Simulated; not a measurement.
**Geometry relaxation of Ca₃F₇ (part 3 of 3)**

The same run, continued: Ca₃F₇ (slab, 10 atoms in the cell); DFT PBEsol, scalar-relativistic, plane waves, PAW, spin-polarised; cutoff 420 eV, 9×9×1 k-mesh, Gaussian smearing of 0.05 eV, collinear spins. The structure derives from an entry of the Crystallography Open Database. The input holds or restrains some coordinates. It belongs to a series of runs on one base structure; here: F put at a top F site.

Geometry of the input (Å; fractional positions):
```
3.8331  0.0000  0.0000
-1.9165  3.3195  0.0000
0.0000  0.0000  26.8242
F  0.0000  0.0000  0.3169
Ca 0.6667  0.3333  0.3460
F  0.3333  0.6667  0.3752
F  0.6667  0.3333  0.4336
Ca 0.3333  0.6667  0.4626
F  0.0000  0.0000  0.4920
F  0.3333  0.6667  0.5498
Ca 0.0000  0.0000  0.5791
F  0.6667  0.3333  0.6090
F  0.6667  0.3333  0.6515
```

```
WARN: The output density's exchange-correlation potential varies sharply where the density is thin. Do not read a vacuum level from v_tot or v_xc, or from such a field of the output density. On a cell that repeats whose density bears no net charge and no dipole along the vacuum's axis use v_es (v_loc + v_h of the components); under efield.dipole_correction with no amplitude use v_es + v_field, which holds any external_charges[].barrier, or the levels of the report's work_function block, which leave it out; under a non-zero efield.amplitude the vacuum is tilted and has no level; on a cell that repeats and bears such a dipole with no correction it is tilted too, and efield.dipole_correction with no amplitude gives each side of its ramp a level where efield: is served; in a cell that repeats whose density bears a net charge (total_charge, or a fill off its count) it is curved and has none; of a slab under crystal.periodic whose density bears no net charge use v_es, which has a level on each side, short of where the two are joined; of another it falls or rises all the way out and has none; of a slab beside external_charges read slab_vacuum_level instead, which it has where they leave it neutral. The grid or the basis barely resolves most such structure, and the values can differ between equally converged runs; as a rule a tighter scf.convergence.dr2_threshold does not remove it. Where the density itself ripples (under the LDA too) a higher basis.ecutwfc lessens it. The files hold the spikes' plane waves up to the density's cutoff. Files: v_tot_of_output_density and the like, and their columns of v_z.tsv (output.write_potential); v_xc_of_output_density and the like, and their columns of v_comp_z.tsv (output.write_potential_components). Measured: with its Gaussian average of σ = 0.25 Å subtracted twice, the exchange-correlation potential is over 0.1 eV at 2852 of the grid points where the equally averaged density (valence and model cores) is under 1e-3 e/Å³, and 0.676 eV at the most among them, at an averaged density of 4.4e-8 e/Å³. The input density's (outcome.potential() and, of a run that writes arrays, v_tot and v_xc) is over 0.1 eV, so measured, at 681 points of its own thin density, 0.577 eV at the most. See output.write_potential in the manual, Limitations
SCF converged after 11 iterations
Stability not checked: this state was not tested for a lower state beside it, because the mixer in use, unlike msr1, does not test its closes by its own steps (another_mixer; see scf.mixing.algorithm and scf.lower_state_search)
Magnetization: 1.0000 μB (40.0000 up, 39.0000 down)
Absolute magnetization: 1.0780 μB (∫|ρ↑−ρ↓|, with the PAW one-centre terms)
Spin contamination: 0.0021 ħ² per cell (⟨S²⟩ above its minimum at these occupations)
Per-site moments (μB) at R_I (Å): [(-5.472162208512597e-7, 0.9682445957324944), (3.144098117045879e-7, 0.9682445957324944), (2.497028145706075e-6, 0.9665523251835175), (2.12706989718736e-5, 0.967681820794382), (-2.3708285772268043e-5, 0.956511836826997), (0.0004012122920014106, 0.9614987455086418), (0.010205714267967226, 0.956511836826997), (-0.0008890833241755047, 0.9402448351804442), (0.2316612914682194, 0.8066344700851785), (0.6990724140449687, 0.8066344700851785)]
Free energy (F): -10998.870479 eV
Harris-Foulkes:  -10998.870479 eV  (|F-HF|=8.22e-10)
Internal energy: -10998.870479 eV  (E = F + TS)
E sigma→0 (E₀):  -10998.870479 eV
Fermi energy:    -2.964885 eV
Dipole field:    D = -0.096370 V/Å  (p = -0.181773 e·Å, saw-weighted, corrected)
Work function:   Φ+ = 8.9868 eV   Φ− = 6.4017 eV
Levels:          The Fermi level and band energies are counted from a zero that moves with the ramp; work functions are not
--- Per-component energies (eV) ---
  E_band       = -1198.302944
  E_kinetic    = 2275.855051
  E_local      = -81846.680827  (includes V_loc(G=0)·N_el)
  E_nonlocal   = 710.486042
  E_hartree    = 39769.914117
  E_xc         = -959.633554
  E_vxc        = -1222.995341  (∫ρ·V_xc dr)
  E_paw        = -3865.067096  (= ΣΔE_a)
  E_vpaw       = -654.038995  (= ΣTr[D̂ρ^β])
  E_aug_tail   = 0.014197  (compensation charges beyond the density's cutoff)
  E_efield     = 0.008759  (sawtooth field / dipole correction)
  E_vefield    = -0.770120  (∫n·V_field dr)
  E_ewald      = 32915.579350
  E_core_change = 0.653481  (= ΣΔE_core)
  E_smearing   = -0.000000  (= −TS)
  E_closure    = 0.000000  (closes the sum)
  Σ components = -10998.870479   (vs F -10998.870479, Δ=0.00e0)
--- Forces (eV/Å), atoms counted from 1 ---
  atom   1  F      0.00000000    -0.00000000    -0.05940258
  atom   2  Ca     0.00000000     0.00000000     0.09758005
  atom   3  F     -0.00000000     0.00000000     0.03806095
  atom   4  F      0.00000000    -0.00000000    -0.08868032
  atom   5  Ca    -0.00000000     0.00000000    -0.00751162
  atom   6  F     -0.00000000     0.00000000     0.00292132
  atom   7  F      0.00000000    -0.00000000     0.01145024
  atom   8  Ca     0.00000000    -0.00000000    -0.00563813
  atom   9  F     -0.00000000     0.00000000     0.00425395
  atom  10  F      0.00000000     0.00000000     0.00696954
  max |Σ_I F_I| component: 3.43e-6 eV/Å
--- Band table (eV; the first three rows and the last of 24) ---
  k-point 0 ↑: bands = ["-40.6103", "-40.5479", "-40.2949", "-25.1737", "-24.6420", "-24.5827", "-24.0212", "-23.8194", "-23.5188", "-23.4389", "-21.6638", "-21.6638", "-21.5680", "-21.5680", "-21.5428", "-21.4155", "-21.3677", "-21.3677", "-20.9757", "-7.7832", "-7.1011", "-7.1011", "-6.6393", "-6.6393", "-6.6356", "-6.2316", "-6.2316", "-6.1621", "-5.7779", "-5.4555", "-5.4555", "-5.3144", "-5.0860", "-5.0860", "-4.9415", "-4.8118", "-4.8118", "-4.5384", "-4.2702", "-4.2702", "2.2657", "3.1374", "3.7694", "4.1408", "4.5256", "4.5256", "4.5694", "4.5694", "4.7566", "4.7566"]
  k-point 1 ↑: bands = ["-40.6069", "-40.5450", "-40.2919", "-25.2082", "-24.6319", "-24.6024", "-24.0748", "-23.8573", "-23.5354", "-23.4458", "-21.6716", "-21.6064", "-21.5748", "-21.5545", "-21.5069", "-21.4404", "-21.3746", "-21.2832", "-20.9946", "-7.7914", "-7.0537", "-7.0490", "-6.6535", "-6.6047", "-6.5832", "-6.2927", "-6.1842", "-6.0619", "-5.8629", "-5.6008", "-5.4990", "-5.2120", "-5.1616", "-5.0923", "-4.8803", "-4.8273", "-4.8249", "-4.5126", "-4.3010", "-4.2771", "2.4666", "3.3592", "3.9360", "4.2019", "4.4087", "4.5309", "4.5592", "4.6089", "4.6619", "4.8273"]
  k-point 2 ↑: bands = ["-40.5982", "-40.5376", "-40.2843", "-25.2917", "-24.6621", "-24.5941", "-24.1961", "-23.9494", "-23.5763", "-23.4626", "-21.6915", "-21.6103", "-21.5921", "-21.5562", "-21.4137", "-21.3919", "-21.3047", "-21.1501", "-20.9987", "-7.8117", "-6.9961", "-6.9083", "-6.6924", "-6.5177", "-6.5136", "-6.3251", "-6.1707", "-6.0839", "-5.8231", "-5.6496", "-5.5771", "-5.3364", "-5.1190", "-5.0756", "-4.8674", "-4.8521", "-4.7710", "-4.4745", "-4.3683", "-4.2949", "2.9836", "3.8700", "4.0518", "4.1727", "4.4473", "4.5938", "4.6380", "4.7215", "4.9875", "5.0044"]
  k-point 11 ↓: bands = ["-40.5783", "-40.5196", "-40.2661", "-24.9558", "-24.5295", "-24.5115", "-24.4899", "-24.4044", "-23.8733", "-22.1846", "-21.6942", "-21.6742", "-21.5641", "-21.3271", "-21.1904", "-21.1635", "-21.0583", "-21.0522", "-21.0339", "-7.0219", "-6.9996", "-6.8762", "-6.6770", "-6.5530", "-6.4177", "-6.1210", "-5.9919", "-5.9400", "-5.5904", "-5.5220", "-5.3117", "-5.1403", "-5.0040", "-4.9905", "-4.8469", "-4.8186", "-4.6670", "-3.8210", "-3.8074", "-2.2393", "3.8695", "4.0403", "4.1533", "4.2847", "4.5940", "4.9158", "5.0780", "5.1174", "5.1979", "5.4669"]
--- Relaxed structure (6 steps of the walk, 6 accepted, 0 SCFs on fresh bases) ---
  F+E_penalty+E_count = -10998.87047885 eV   max|allowed force component| = 1.145e-2 eV/Å
  atoms:
    - { symbol: F, position: [-2.775557561562891e-17, -2.220446049258391e-17, 0.3168780577] }
    - { symbol: Ca, position: [0.6666666666666665, 0.3333333333333333, 0.34604649179999997] }
    - { symbol: F, position: [0.3333333333333333, 0.6666666666666666, 0.375214926] }
    - { symbol: F, position: [0.6666666666666665, 0.3333333333333333, 0.4335517944] }
    - { symbol: Ca, position: [0.3333333333333333, 0.6666666666666666, 0.46256728918925905] }
    - { symbol: F, position: [-2.7623917769019888e-17, -2.220446049258391e-17, 0.4921109766028652] }
    - { symbol: F, position: [0.3333333333333333, 0.6666666666666666, 0.5490122411989425] }
    - { symbol: Ca, position: [-2.7851075372774455e-17, -2.2204460492583907e-17, 0.5790066215000423] }
    - { symbol: F, position: [0.6666666666666665, 0.3333333333333333, 0.5993619488385021] }
    - { symbol: F, position: [0.6666666666666665, 0.3333333333333333, 0.6722617033121957] }
--- Löwdin populations: 10 sites ---
  site symbol       q [e]    m [muB]
     0      F      7.7788     0.0000
     1     Ca      8.2350    -0.0000
     2      F      7.7634     0.0000
     3      F      7.7588     0.0000
     4     Ca      8.2664     0.0000
     5      F      7.7582     0.0003
     6      F      7.7587     0.0093
     7     Ca      8.2352    -0.0024
     8      F      7.5884     0.2403
     9      F      7.2129     0.7574
  spilling = 0.008154 (of n_electrons = 79.000000)
```

**File populations.tsv**
```
# site	symbol	l	j	q_up	q_dn
# orbitals = lowdin
# n_electrons = 79.000000
# spilling = 0.008154
0	F	0_2S	-	0.970663	0.970663
0	F	1_2P	-	2.918748	2.918747
1	Ca	0_3S	-	0.995777	0.995777
1	Ca	0_4S	-	0.125394	0.125396
1	Ca	1_3P	-	2.996311	2.996311
2	F	0_2S	-	0.967187	0.967187
2	F	1_2P	-	2.914492	2.914487
3	F	0_2S	-	0.966230	0.966228
3	F	1_2P	-	2.913177	2.913158
4	Ca	0_3S	-	0.994567	0.994569
4	Ca	0_4S	-	0.142955	0.142934
4	Ca	1_3P	-	2.995699	2.995697
5	F	0_2S	-	0.966155	0.966152
5	F	1_2P	-	2.913108	2.912772
6	F	0_2S	-	0.967274	0.967094
6	F	1_2P	-	2.916721	2.907637
7	Ca	0_3S	-	0.995706	0.995665
7	Ca	0_4S	-	0.124318	0.126997
7	Ca	1_3P	-	2.996388	2.996141
8	F	0_2S	-	0.972936	0.966760
8	F	1_2P	-	2.941415	2.707331
9	F	0_2S	-	0.995319	0.993694
9	F	1_2P	-	2.989838	2.234085
```

**Trajectory as extended XYZ (Å, eV, eV/Å), 6 frames, from step=1 to step=6**
```
10
Lattice="3.8331 0.0000 0.0000 -1.9165 3.3195 0.0000 0.0000 0.0000 26.8242" Properties=species:S:1:pos:R:3:forces:R:3 step=1 energy=-10989.49369
F     0.0000    0.0000    8.5000    0.0000   0.0000  -0.0527
Ca    1.9165    1.1065    9.2824    0.0000   0.0000   0.0736
F     0.0000    2.2130   10.0648    0.0000   0.0000   0.0668
F     1.9165    1.1065   11.6297    0.0000   0.0000  -0.0842
Ca    0.0000    2.2130   12.4093    0.0000   0.0000  -0.1423
F     0.0000    0.0000   13.1978    0.0000   0.0000   0.0291
F     0.0000    2.2130   14.7485    0.0000   0.0000   0.3981
Ca    0.0000    0.0000   15.5334    0.0000   0.0000  -1.3648
F     1.9165    1.1065   16.3351    0.0000   0.0000 -26.8808
F     1.9165    1.1065   17.4751    0.0000   0.0000  27.9575
10
Lattice="3.8331 0.0000 0.0000 -1.9165 3.3195 0.0000 0.0000 0.0000 26.8242" Properties=species:S:1:pos:R:3:forces:R:3 step=2 energy=-10995.30619
F     0.0000    0.0000    8.5000    0.0000   0.0000  -0.0586
Ca    1.9165    1.1065    9.2824    0.0000   0.0000   0.1010
F     0.0000    2.2130   10.0648    0.0000   0.0000   0.0167
F     1.9165    1.1065   11.6297    0.0000   0.0000  -0.1541
Ca    0.0000    2.2130   12.3979    0.0000   0.0000   0.0302
F     0.0000    0.0000   13.1609    0.0000   0.0000  -0.0723
F     0.0000    2.2130   14.7525    0.0000   0.0000  -0.2402
Ca    0.0000    0.0000   15.4332    0.0000   0.0000   0.7538
F     1.9165    1.1065   16.3043    0.0000   0.0000 -18.5452
F     1.9165    1.1065   17.6694    0.0000   0.0000  18.1721
10
Lattice="3.8331 0.0000 0.0000 -1.9165 3.3195 0.0000 0.0000 0.0000 26.8242" Properties=species:S:1:pos:R:3:forces:R:3 step=3 energy=-10998.63340
F     0.0000    0.0000    8.5000    0.0000   0.0000  -0.0592
Ca    1.9165    1.1065    9.2824    0.0000   0.0000   0.1025
F     0.0000    2.2130   10.0648    0.0000   0.0000   0.0098
F     1.9165    1.1065   11.6297    0.0000   0.0000  -0.1434
Ca    0.0000    2.2130   12.3974    0.0000   0.0000   0.0716
F     0.0000    0.0000   13.1648    0.0000   0.0000  -0.1314
F     0.0000    2.2130   14.7462    0.0000   0.0000  -0.5481
Ca    0.0000    0.0000   15.4377    0.0000   0.0000   1.0810
F     1.9165    1.1065   16.1116    0.0000   0.0000  -2.4902
F     1.9165    1.1065   17.8645    0.0000   0.0000   2.1085
10
Lattice="3.8331 0.0000 0.0000 -1.9165 3.3195 0.0000 0.0000 0.0000 26.8242" Properties=species:S:1:pos:R:3:forces:R:3 step=4 energy=-10998.81685
F     0.0000    0.0000    8.5000    0.0000   0.0000  -0.0591
Ca    1.9165    1.1065    9.2824    0.0000   0.0000   0.1001
F     0.0000    2.2130   10.0648    0.0000   0.0000   0.0167
F     1.9165    1.1065   11.6297    0.0000   0.0000  -0.1220
Ca    0.0000    2.2130   12.4010    0.0000   0.0000   0.1042
F     0.0000    0.0000   13.1953    0.0000   0.0000  -0.1281
F     0.0000    2.2130   14.7312    0.0000   0.0000  -0.2240
Ca    0.0000    0.0000   15.4918    0.0000   0.0000   0.3962
F     1.9165    1.1065   16.0583    0.0000   0.0000  -0.9810
F     1.9165    1.1065   17.8997    0.0000   0.0000   0.8930
10
Lattice="3.8331 0.0000 0.0000 -1.9165 3.3195 0.0000 0.0000 0.0000 26.8242" Properties=species:S:1:pos:R:3:forces:R:3 step=5 energy=-10998.86956
F     0.0000    0.0000    8.5000    0.0000   0.0000  -0.0594
Ca    1.9165    1.1065    9.2824    0.0000   0.0000   0.0971
F     0.0000    2.2130   10.0648    0.0000   0.0000   0.0402
F     1.9165    1.1065   11.6297    0.0000   0.0000  -0.0836
Ca    0.0000    2.2130   12.4089    0.0000   0.0000  -0.0615
F     0.0000    0.0000   13.1965    0.0000   0.0000   0.0284
F     0.0000    2.2130   14.7201    0.0000   0.0000   0.0411
Ca    0.0000    0.0000   15.5270    0.0000   0.0000  -0.0576
F     1.9165    1.1065   16.0538    0.0000   0.0000   0.0683
F     1.9165    1.1065   18.0113    0.0000   0.0000  -0.0160
10
Lattice="3.8331 0.0000 0.0000 -1.9165 3.3195 0.0000 0.0000 0.0000 26.8242" Properties=species:S:1:pos:R:3:forces:R:3 step=6 energy=-10998.87048
F     0.0000    0.0000    8.5000    0.0000   0.0000  -0.0594
Ca    1.9165    1.1065    9.2824    0.0000   0.0000   0.0976
F     0.0000    2.2130   10.0648    0.0000   0.0000   0.0381
F     1.9165    1.1065   11.6297    0.0000   0.0000  -0.0887
Ca    0.0000    2.2130   12.4080    0.0000   0.0000  -0.0075
F     0.0000    0.0000   13.2005    0.0000   0.0000   0.0029
F     0.0000    2.2130   14.7268    0.0000   0.0000   0.0115
Ca    0.0000    0.0000   15.5314    0.0000   0.0000  -0.0056
F     1.9165    1.1065   16.0774    0.0000   0.0000   0.0043
F     1.9165    1.1065   18.0329    0.0000   0.0000   0.0070
```

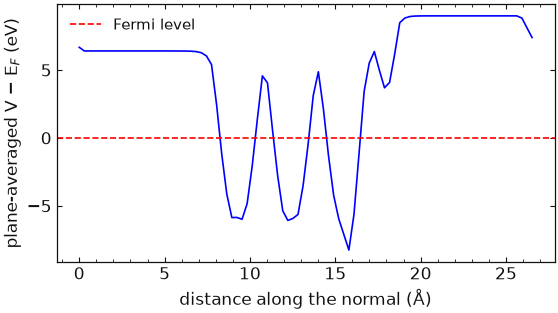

**Figure 1.** Plane average of the electrostatic potential energy of an electron across the cell, from the Fermi level. The vacuum level lies 8.99 eV above the Fermi level on the upper side and 6.40 eV on the lower.

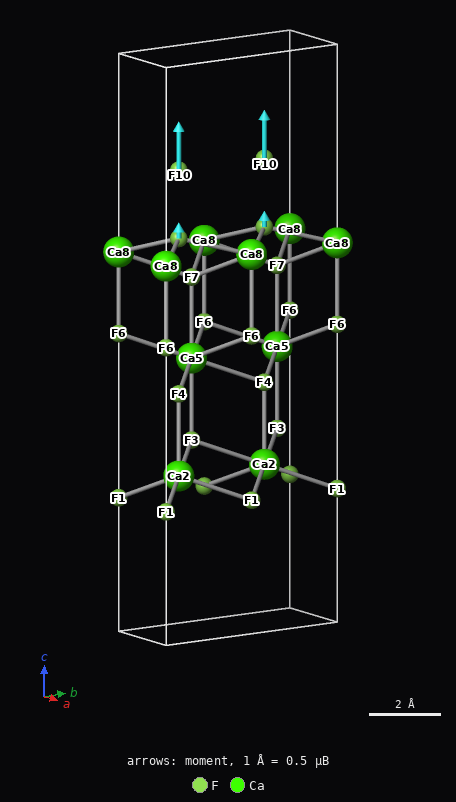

**Figure 2.** Magnetic moments of the sites as teal arrows (ball-and-stick view of the 1 × 2 repeat of the cell, with the vacuum cut short, seen slightly off an axis; atoms are numbered from 1 in the order of the input); small moments hardly show. The run is collinear, so the axis drawn is arbitrary. Site moments: F10 (0.70 μB); F9 (0.23 μB). They are counted near the atoms and needn't add up to the moment of the cell.

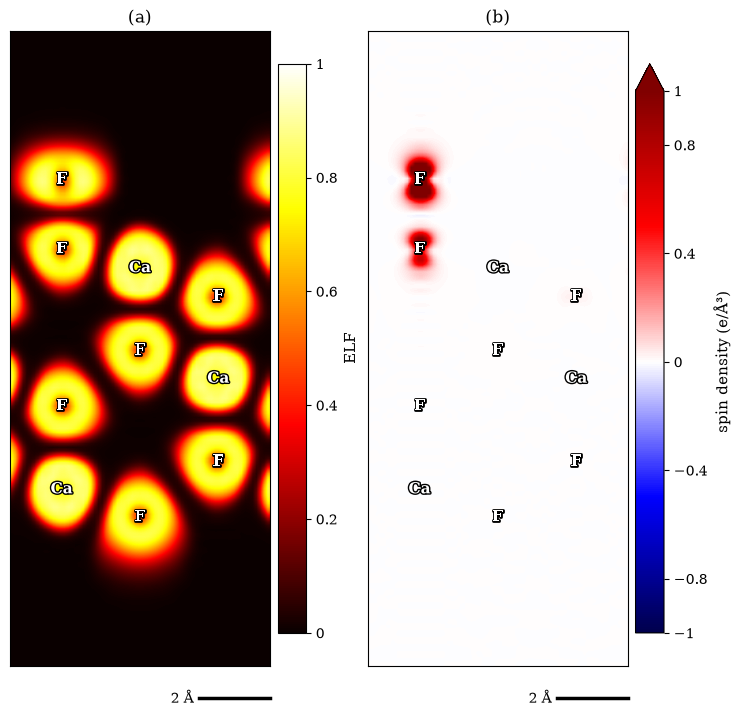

**Figure 3.** (a) electron localisation function; (b) magnetisation density (up minus down) on the (110) plane of the calculation cell, a cut from vacuum to vacuum. Atoms in the plane: F and Ca. Ca–F (2.28 Å): the ELF peaks at about 0.85 in the valence shell of F, 0.6 Å from its nucleus, and drops to about 0.05 between the two atoms (ionic bonding with no shared pair). Ca–F (2.33 Å): the ELF peaks at about 0.80 in the valence shell of F, 0.6 Å from its nucleus, and drops to about 0.05 between the two atoms (a largely ionic contact). The strong features right at Ca lie inside the PAW spheres (semicore, d or f shells) and say nothing about bonding. The largest spin moments sit on F: +0.7 μB in one cell of 10 atoms. The cell of the calculation (10 atoms) carries 1.0 μB net. The fields are those of the smooth PAW valence density.

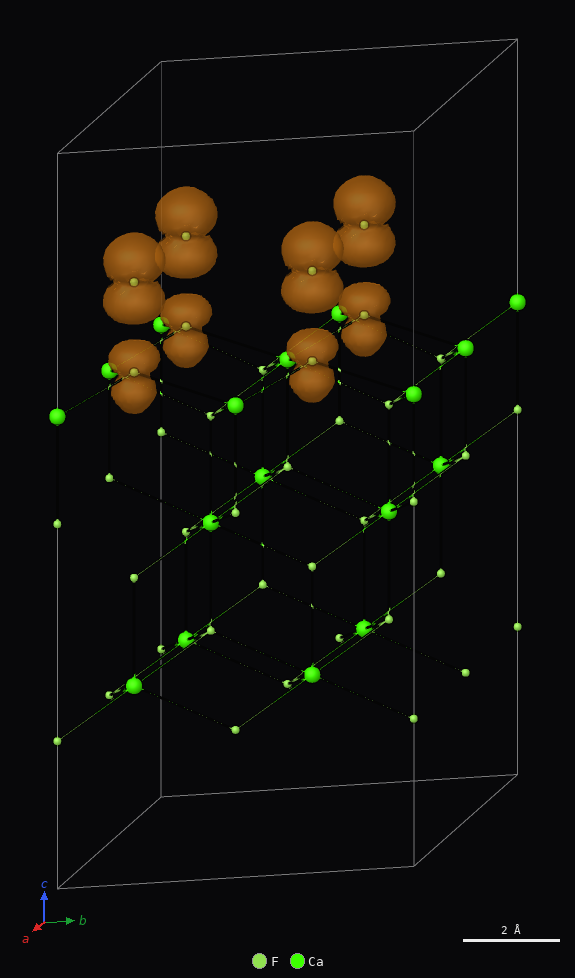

**Figure 4.** Isosurfaces of the spin density at +0.06 (orange) and −0.06 e/Å³ (purple), seen slightly off an axis. Sticks mark near contacts. The largest spin moments sit on F: +0.7 μB in one cell of 10 atoms. The cell of the calculation (10 atoms) carries 1.0 μB net. Only one sign reaches the isovalue.

**Results in brief**

```tsv
quantity	value
outcome	converged under the restraints of the input
electrons treated	79
free energy	−10998.8705 eV
vacuum level above the Fermi level, top face	8.99 eV
vacuum level above the Fermi level, bottom face	6.40 eV
Fermi energy	−2.965 eV
gap on the k-point mesh	1.29 eV
net moment of the cell	1.00 μB
integrated absolute moment	1.08 μB
final volume	341.31 Å³
vacuum level above the Fermi level (upper face)	8.99 eV
largest force (length of the vector) at the end, held atoms and coordinates included	0.098 eV/Å
hardware	2 threads of AMD EPYC (Zen 5), 32 GiB of memory available, shared host
wall time	54 s (CPU time 1.8 min)
peak memory	0.84 GiB
```

**Notes**

The program warns: the exchange-correlation potential is rough where the density is thin.
